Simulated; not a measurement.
# Geometry relaxation, with input and output: Ga8P8H2O (part 1 of 3)

System: Ga8P8H2O (slab, 19 atoms in the cell).
Method: DFT PBE+D3(BJ), scalar-relativistic, plane waves, PAW, no spin polarisation.

The structure derives from an entry of the Crystallography Open Database. The input holds or restrains some coordinates. Forces given for the steps count only the free coordinates. It belongs to a series of runs on one base structure; here: 1 H2O a cell, upright, over a hollow P-Ga-P site.

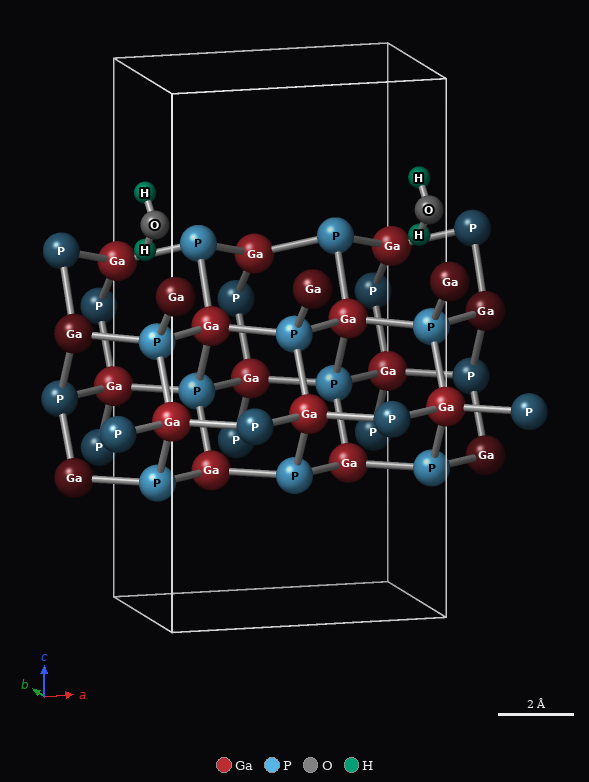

*The starting structure (ball-and-stick view of the cell of the calculation, with the vacuum cut short, seen slightly off an axis; neighbours outside the cell are drawn fainter). An atom can appear more than once, as a periodic image.*

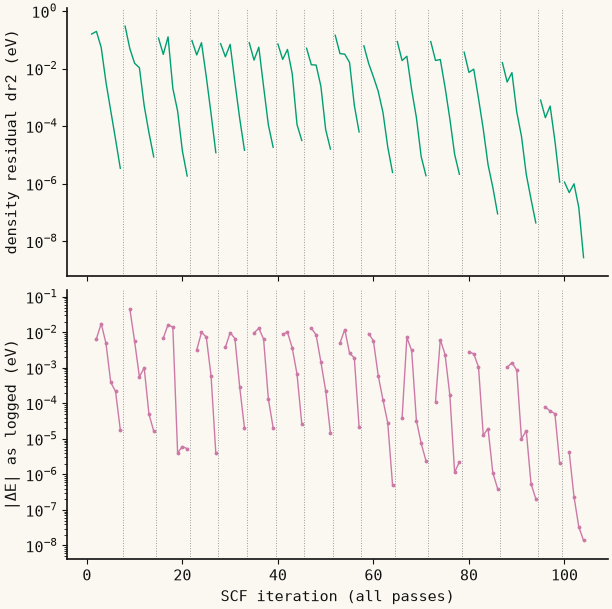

*Convergence of the self-consistent field: density residual dr2 and size of the energy change against the SCF iteration. The dotted lines part the SCF passes of the relaxation: geometry steps, rejected trials and re-solves on a re-selected basis.*

The 16 passes take 5 to 8 iterations each, 104 in all.

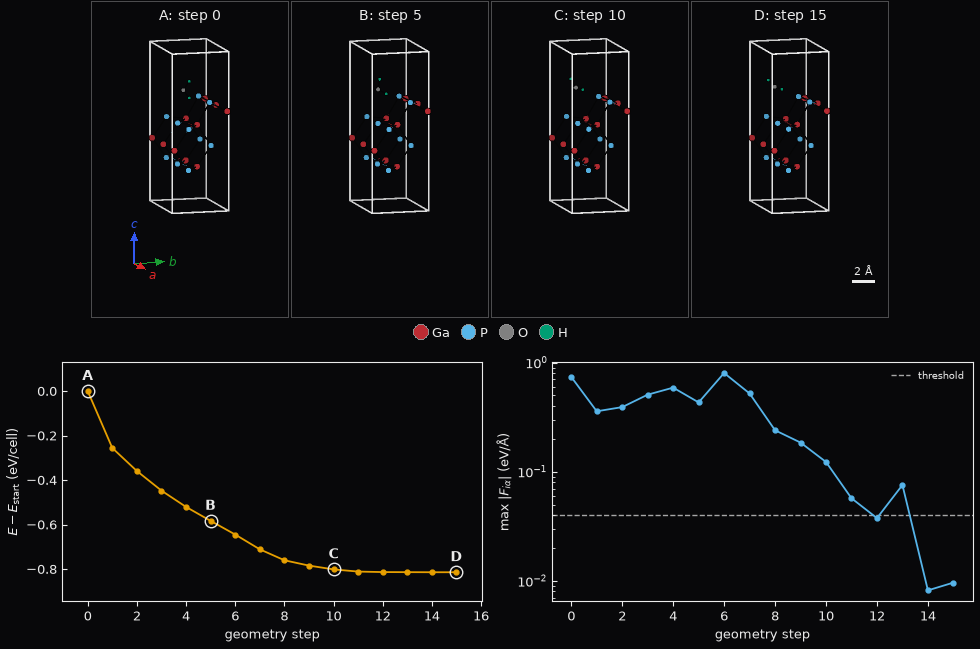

*Frames of the restrained relaxation (ball-and-stick view of the cell of the calculation, with the vacuum cut short (origin shifted), seen slightly off an axis) above the curves, on which the letters mark them (the first geometry is step 0 here and step 1 in the log).*

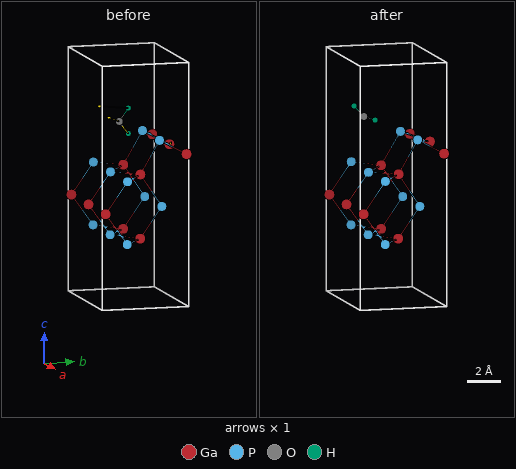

*Before (left) and after (right) the restrained relaxation, at one scale (ball-and-stick view of the cell of the calculation, with the vacuum cut short (origin shifted), seen slightly off an axis). The yellow arrows give the displacements, at true length.*

The largest move is that of H19, 2.03 Å. Largest moves by element: H 2.03 Å, O 0.89 Å, Ga 0.23 Å, P 0.05 Å. The cell doesn't change. Distances before and after: Ga13–O17 2.740 → 2.189 Å, Ga13–P15 2.327 → 2.352 Å, Ga6–P11 2.384 → 2.362 Å, P7–Ga9 2.432 → 2.411 Å. Among the angles that change: Ga9–P16–Ga13 92.0° → 98.9°, Ga6–P11–Ga13 96.2° → 102.1°, Ga10–P15–Ga13 92.0° → 97.0°. The energy falls by 0.814 eV per cell of the calculation in 15 geometry steps. Largest force component: 0.74 eV/Å at the start, 0.0096 eV/Å at the end. (Atoms are counted from 1 in the order of the input.)

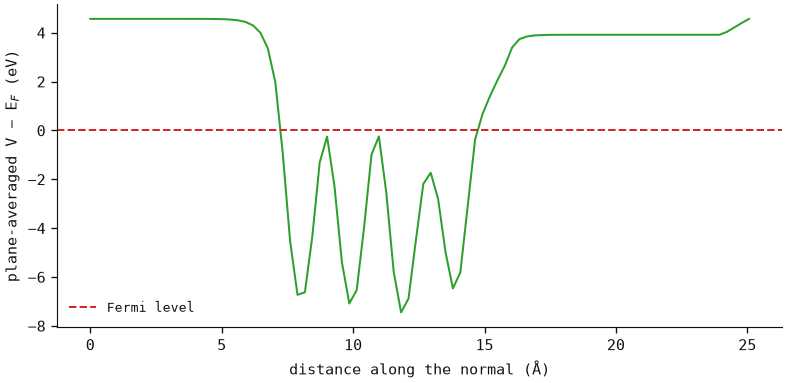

*Plane average of the electrostatic potential energy of an electron across the cell, from the Fermi level.*

The vacuum level lies 3.92 eV above the Fermi level on the upper side and 4.57 eV on the lower.

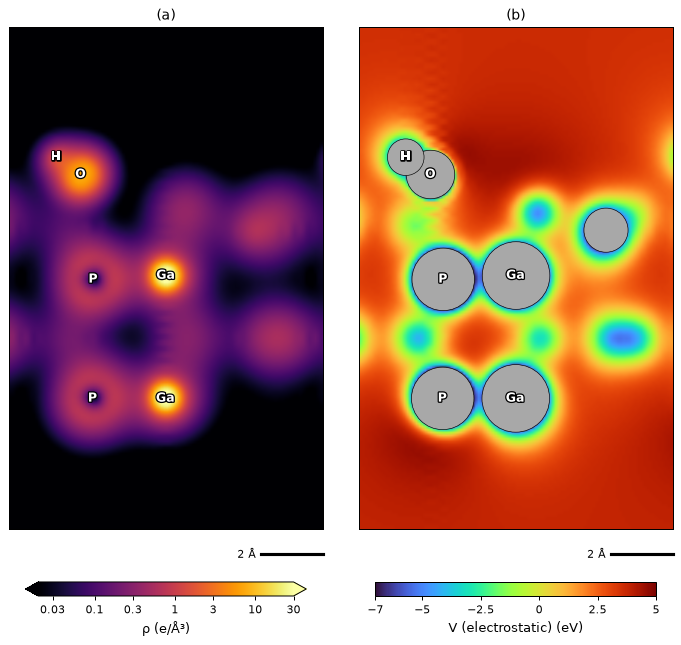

*(a) valence pseudo-density; (b) electrostatic potential (local pseudopotential plus Hartree) felt by an electron on the (11̄0) plane of the calculation cell, a cut from vacuum to vacuum. Grey discs, where drawn, cover atomic cores.*

Atoms in the plane: Ga, P, O and H. O–H (0.97 Å): ρ at the midpoint is about 3.8 e/Å³. Ga–P (2.36 Å): the density is about 0.54 e/Å³ at the midpoint. The density dies away to nearly zero in the vacuum. In a PAW calculation such maps are meaningful between the atoms, not at the nuclei.

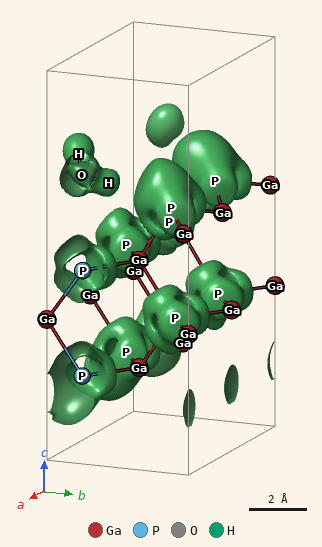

*Isosurface of the ELF at 0.75 (green), seen slightly off an axis. Core shells and regions of very low density are left out. Sticks mark near contacts.*

Values along the shortest contacts: O–H (0.97 Å): the ELF climbs to about 1 towards the hydrogen, as it does in any bond to H (a covalent bond by its length). Ga–O (2.19 Å): the ELF is about 0.25 at the midpoint.

The input and output of the run follow.

The input:
```yaml
crystal:
  lattice:
    - [7.701573418, 0.0, 0.0]
    - [0.0, 5.4458347897, 0.0]
    - [0.0, 0.0, 25.3422800635]
  atoms:
    - { symbol: Ga, position: [0.25, 0.5, 0.3156779888] }
    - { symbol: Ga, position: [0.75, 0.5, 0.3156779888] }
    - { symbol: P, position: [0.5, 0.25, 0.3156779888] }
    - { symbol: P, position: [0.0, 0.25, 0.3156779888] }
    - { symbol: Ga, position: [0.5, 0.0, 0.3916535264] }
    - { symbol: Ga, position: [0.0, 0.0, 0.3916535264] }
    - { symbol: P, position: [0.75, 0.75, 0.3916535264] }
    - { symbol: P, position: [0.25, 0.75, 0.3916535264] }
    - { symbol: Ga, position: [0.75, 0.5019843611, 0.471478263] }
    - { symbol: Ga, position: [0.25, 0.5019843611, 0.471478263] }
    - { symbol: P, position: [0.0, 0.2542663395, 0.4682089829] }
    - { symbol: P, position: [0.5, 0.2542663395, 0.4682089829] }
    - { symbol: Ga, position: [0.0, -0.0628826154, 0.5289922717] }
    - { symbol: Ga, position: [0.5, -0.0628826154, 0.5289922717] }
    - { symbol: P, position: [0.25, 0.7230471412, 0.5523159571] }
    - { symbol: P, position: [0.75, 0.7230471412, 0.5523159571] }
    - { symbol: O, position: [0.0125836136, 0.3511953352, 0.590315695] }
    - { symbol: H, position: [0.0, 0.4610705556, 0.5594187118] }
    - { symbol: H, position: [0.0, 0.4610705556, 0.6212166241] }
basis:
  ecutwfc: 420
kpoints:
  mp_grid: { grid: [2, 3, 1] }
hamiltonian:
  xc: pbe
  dispersion: d3bj
scf:
  occupations: { method: gaussian, width: 0.05 }
output:
  forces: true
  eigenvalues: true
  write_density: true
  write_potential: true
  elf: true
  volumetric_format: npy
relax:
  adjacent_minimum: "off"
  f_tol: 0.04
  max_steps: 100
  constraints: [{ sites: [0, 1, 2, 3, 4, 5, 6, 7] }]
efield:
  axis: 3
  dipole_correction: true
  ramp_width: 0.04
```

Command:
```bash
dft run input.yaml --threads 4 --pin off --max-ram 10240MiB --backend cpu --events-out ev --progress --plain --runs-dir out
```

Output:
```
Engine: dft, aarch64-unknown-linux-gnu
Pseudopotentials: kind: paw
Pseudopotential: Ga, paw, valence charge 13, recommended cutoff 420 eV (normal), Ga.paw
Pseudopotential: P, paw, valence charge 5, recommended cutoff 420 eV (normal), P.paw
Pseudopotential: O, paw, valence charge 6, recommended cutoff 420 eV (normal), O.paw
Pseudopotential: H, paw, valence charge 1, recommended cutoff 420 eV (normal), H.paw
Functional definition: PBE
  parameter kappa = 0.804
  parameter beta = 0.06672455060314922
  exchange = pbe_x(kappa = kappa, mu = beta*pi^2/3)
  correlation = pbe_c(beta = beta)
Crystal: 19 atoms, lattice volume = 1062.893 Å³
Basis set: ecut = 420 eV, 20719 PW (Γ), exchange–correlation on 108×80×360 points (8 copies of the dense FFT grid, shifted against one another)
Bands: 95, of which v1, the nominal top of the filled ones, is band 76 counted from 1 (75 counted from 0)
Symmetry: 1 space group operations
Space group: P1 (ITA 1), of the structure as read, at distance tolerance 1.0e-4 Å
k-points: 4 of 6 (time reversal used)
Non-local potential: Ga, projectors of the file, l = 0: 2, l = 1: 2, l = 2: 3, l = 3: 1
Non-local potential: P, projectors of the file, l = 0: 2, l = 1: 2, l = 2: 2
Non-local potential: O, projectors of the file, l = 0: 2, l = 1: 2, l = 2: 1
Non-local potential: H, projectors of the file, l = 0: 2, l = 1: 1
PAW form: soft (Blöchl's): semilocal exchange-correlation on the pseudo side does not see the compensation charge
PAW one-centre angular grid: Ga, 590 points (default); XC on 64 Gauss nodes
PAW one-centre angular grid: P, 110 points (default); XC on 64 Gauss nodes
PAW one-centre angular grid: O, 110 points (default); XC on 64 Gauss nodes
PAW one-centre angular grid: H, 110 points (default); XC on 64 Gauss nodes
Initial density: superposition of atomic densities (neutral atoms: chi_scale 0, normalization atom), corrected by the library's trained network
Initial wavefunctions: pseudopotential atomic-orbital guess
Functional: x = pbe(κ = 0.804, μ = 0.2195149727645171), c = pbe(β = 0.06672455060314922)
SCF iter   1: F=—  HF=-36913.752696 eV  |F-HF|=—  |Δ(HF+E_count)|=         —  Δρ=1.87e-3  dr2=1.58e-1  ethr=1.77e-3  p=0.087 e·Å  D=1.49e-2 V/Å  ΔV_dip=-0.38 eV  dr2_dipole=1.47e-2  V_vac-E_F(+/−)=4.20/4.58 eV  ⟨swp⟩=8.0  Hψ=1878  notcnv=0  defer=19
efield: sawtooth ramp at fractional position 0.9484 (placed from the atoms, in the widest stretch of the axis that holds none; the zero of the levels goes with the place), width 0.0400; the density the first Hamiltonian is built on has a dipole p = 0.087 e·Å; the dipole correction subtracts the counter field D = 1.49e-2 V/Å, which shifts the + side's vacuum level by -0.38 eV against the − side's; the planar-averaged density in the ramp window peaks in size at 5.5e-6 e/Å³
preconditioner: auto → Resta (q_TF=auto, 1.973 Å⁻¹)  ε∞=2.1  [insulator: Δε(μ)=0.957 eV  Ē_g=13.617 eV  σ=0.050 eV  W_gap=1.00  n_scr=132 (ndim 8)  ℏωp=14.0 eV  f_vac=0.624  D(μ)=0.00/eV (n_scr^D=0)  ε∞_Penn≈2.1  vacuum switching on, ρ_ref=1.3e-2 e/Å³]
SCF iter   2: F=—  HF=-36913.759323 eV  |F-HF|=—  |Δ(HF+E_count)|=   6.63e-3  Δρ=1.42e-3  dr2=1.95e-1  ethr=1.04e-4  p=-0.012 e·Å  D=-2.07e-3 V/Å  ΔV_dip=0.05 eV  dr2_dipole=6.68e-2  V_vac-E_F(+/−)=4.59/4.54 eV  ⟨swp⟩=3.2  Hψ=577  notcnv=0  defer=53
SCF iter   3: F=—  HF=-36913.741633 eV  |F-HF|=—  |Δ(HF+E_count)|=   1.77e-2  Δρ=7.24e-4  dr2=5.38e-2  ethr=1.04e-4  p=0.105 e·Å  D=1.79e-2 V/Å  ΔV_dip=-0.45 eV  dr2_dipole=1.77e-2  V_vac-E_F(+/−)=4.19/4.64 eV  ⟨swp⟩=3.8  Hψ=439  notcnv=0  defer=53
SCF iter   4: F=—  HF=-36913.736727 eV  |F-HF|=—  |Δ(HF+E_count)|=   4.91e-3  Δρ=3.69e-4  dr2=3.33e-3  ethr=3.54e-5  p=0.071 e·Å  D=1.20e-2 V/Å  ΔV_dip=-0.30 eV  dr2_dipole=1.36e-5  V_vac-E_F(+/−)=4.27/4.57 eV  ⟨swp⟩=1.8  Hψ=445  notcnv=0  defer=53
SCF iter   5: F=—  HF=-36913.737116 eV  |F-HF|=—  |Δ(HF+E_count)|=   3.89e-4  Δρ=1.54e-4  dr2=3.39e-4  ethr=2.19e-6  p=0.073 e·Å  D=1.25e-2 V/Å  ΔV_dip=-0.32 eV  dr2_dipole=3.52e-7  V_vac-E_F(+/−)=4.26/4.58 eV  ⟨swp⟩=2.0  Hψ=408  notcnv=0  defer=53
SCF iter   6: F=—  HF=-36913.737334 eV  |F-HF|=—  |Δ(HF+E_count)|=   2.19e-4  Δρ=4.82e-5  dr2=3.50e-5  ethr=2.23e-7  p=0.075 e·Å  D=1.27e-2 V/Å  ΔV_dip=-0.32 eV  dr2_dipole=1.05e-7  V_vac-E_F(+/−)=4.26/4.58 eV  ⟨swp⟩=2.0  Hψ=458  notcnv=0  defer=53
SCF iter   7: F=-36913.737354 eV  HF=-36913.737353 eV  |F-HF|=9.94e-7  |Δ(HF+E_count)|=   1.81e-5  Δρ=1.63e-5  dr2=3.41e-6  ethr=2.30e-8  p=0.075 e·Å  D=1.28e-2 V/Å  ΔV_dip=-0.33 eV  dr2_dipole=5.17e-8  V_vac-E_F(+/−)=4.25/4.58 eV  ⟨swp⟩=24.2  Hψ=4934  notcnv=0
SCF 1 converged in 7 iterations: F = -36913.737354 eV  dr2 = 3.41e-6
  greatest PAW one-centre occupation: 0.995 electrons in one spin orbital (limit 2), on the Ga atom at site 12 (counted from 0), in its partial waves of l = 2
relax step   1: F+E_penalty+E_count = -36913.73735361 eV  Δ(F+E_penalty+E_count) = +0.000e0 eV  max|allowed force component| = 7.376e-1 eV/Å  Δτ_max = 0.0000 Å  (7 SCF iters, dr2 threshold 4.00e-5 eV, accepted)
Initial density: handed on by an earlier stage of this run
Initial wavefunctions: those handed on with the density
iter 1 solved again at ethr=1.88e-4 eV; its pass at ethr=3.10e-3 eV (dr2=2.86e-1 eV) is discarded
SCF iter   1: F=—  HF=-36914.034494 eV  |F-HF|=—  |Δ(HF+E_count)|=         —  Δρ=8.29e-3  dr2=2.97e-1  ethr=1.88e-4  p=0.075 e·Å  D=1.28e-2 V/Å  ΔV_dip=-0.33 eV  dr2_dipole=4.97e-6  V_vac-E_F(+/−)=4.26/4.58 eV  ⟨swp⟩=2.0  Hψ=1592  notcnv=0  defer=57
efield: sawtooth ramp at fractional position 0.9484 (handed on by an earlier solve), width 0.0400; the density the first Hamiltonian is built on has a dipole p = 0.075 e·Å; the dipole correction subtracts the counter field D = 1.28e-2 V/Å, which shifts the + side's vacuum level by -0.33 eV against the − side's; the planar-averaged density in the ramp window peaks in size at 5.3e-6 e/Å³
preconditioner: auto → Resta (q_TF=auto, 1.973 Å⁻¹)  ε∞=2.1  [insulator: Δε(μ)=0.919 eV  Ē_g=13.650 eV  σ=0.050 eV  W_gap=1.00  n_scr=132 (ndim 8)  ℏωp=14.0 eV  f_vac=0.623  D(μ)=0.00/eV (n_scr^D=0)  ε∞_Penn≈2.1  vacuum switching on, ρ_ref=1.4e-2 e/Å³]
SCF iter   2: F=—  HF=-36913.989018 eV  |F-HF|=—  |Δ(HF+E_count)|=   4.55e-2  Δρ=3.96e-3  dr2=4.88e-2  ethr=1.88e-4  p=0.073 e·Å  D=1.24e-2 V/Å  ΔV_dip=-0.31 eV  dr2_dipole=4.10e-5  V_vac-E_F(+/−)=4.27/4.59 eV  ⟨swp⟩=3.0  Hψ=699  notcnv=0  defer=57
SCF iter   3: F=—  HF=-36913.994571 eV  |F-HF|=—  |Δ(HF+E_count)|=   5.55e-3  Δρ=1.29e-3  dr2=1.52e-2  ethr=3.21e-5  p=0.064 e·Å  D=1.10e-2 V/Å  ΔV_dip=-0.28 eV  dr2_dipole=1.55e-3  V_vac-E_F(+/−)=4.28/4.56 eV  ⟨swp⟩=2.8  Hψ=676  notcnv=0  defer=57
SCF iter   4: F=—  HF=-36913.994014 eV  |F-HF|=—  |Δ(HF+E_count)|=   5.56e-4  Δρ=4.10e-4  dr2=1.06e-2  ethr=9.98e-6  p=0.094 e·Å  D=1.60e-2 V/Å  ΔV_dip=-0.41 eV  dr2_dipole=3.89e-3  V_vac-E_F(+/−)=4.20/4.61 eV  ⟨swp⟩=2.8  Hψ=732  notcnv=0  defer=57
SCF iter   5: F=—  HF=-36913.993005 eV  |F-HF|=—  |Δ(HF+E_count)|=   1.01e-3  Δρ=2.40e-4  dr2=5.11e-4  ethr=7.00e-6  p=0.073 e·Å  D=1.25e-2 V/Å  ΔV_dip=-0.32 eV  dr2_dipole=9.29e-5  V_vac-E_F(+/−)=4.26/4.58 eV  ⟨swp⟩=1.8  Hψ=400  notcnv=0  defer=57
SCF iter   6: F=—  HF=-36913.993055 eV  |F-HF|=—  |Δ(HF+E_count)|=   4.96e-5  Δρ=7.40e-5  dr2=5.84e-5  ethr=3.36e-7  p=0.076 e·Å  D=1.30e-2 V/Å  ΔV_dip=-0.33 eV  dr2_dipole=1.29e-6  V_vac-E_F(+/−)=4.25/4.58 eV  ⟨swp⟩=2.0  Hψ=637  notcnv=0  defer=57
SCF iter   7: F=-36913.993072 eV  HF=-36913.993072 eV  |F-HF|=6.56e-7  |Δ(HF+E_count)|=   1.66e-5  Δρ=2.42e-5  dr2=8.50e-6  ethr=2.24e-8  p=0.076 e·Å  D=1.30e-2 V/Å  ΔV_dip=-0.33 eV  dr2_dipole=2.15e-7  V_vac-E_F(+/−)=4.25/4.58 eV  ⟨swp⟩=23.8  Hψ=4474  notcnv=0
SCF 2 converged in 7 iterations: F = -36913.993072 eV  dr2 = 8.50e-6
```

Time and hardware: the PBE+D3(BJ) relaxation behind this (19 atoms in its input) took 4.6 min on 4 threads of Arm Neoverse V2, with a peak memory of 1.9 GiB. The host was shared, and the program was a development build.
